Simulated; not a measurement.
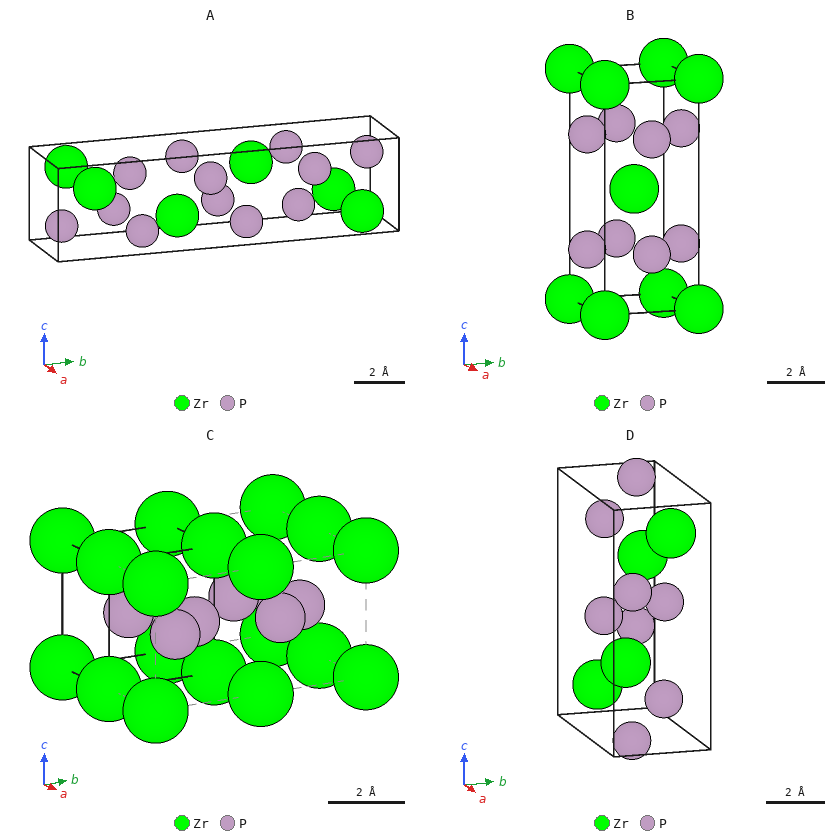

Four structures of ZrP2, each relaxed to rest (conventional cells in solid outline, small ones repeated, each panel with its own scale). Method: DFT PBE, scalar-relativistic, plane waves, PAW, without spin polarisation.

What are the structures shown?

A: 12 atoms a cell on a base-centred orthorhombic lattice, Cmcm; B: 6 atoms a cell on a body-centred tetragonal lattice, I4/mmm; C: AlB₂ type, P6/mmm; D: 12 atoms a cell on a primitive orthorhombic lattice, Pnma.

Which of these is lowest in energy, and how far above it do the others lie?

D, then A (+243 meV/atom), B (+258 meV/atom) and C (+638 meV/atom), energies at zero smearing.

Collect the results in a table.

| panel | structure | E − E(lowest) (meV/atom) | volume (Å³/atom) | gap (eV) |
| --- | --- | --- | --- | --- |
| D | Pnma | 0 | 16.8 | metal |
| A | Cmcm | 243 | 16.5 | metal |
| B | I4/mmm | 258 | 17.2 | metal |
| C | P6/mmm | 638 | 16.5 | metal |

Some of these may be structure types tried for this composition rather than known phases, and the most stable form need not be among them. Gaps are taken on the k-mesh, the band path or extra points of each run.

Run times: 4 timed runs behind this (PBE cell relaxation; inputs of 3 to 12 atoms) took 28 s to 6 min of wall time each, on one thread of various Arm Neoverse and Intel Xeon processors. The hosts were shared, so the times are rough. The program was a development build.
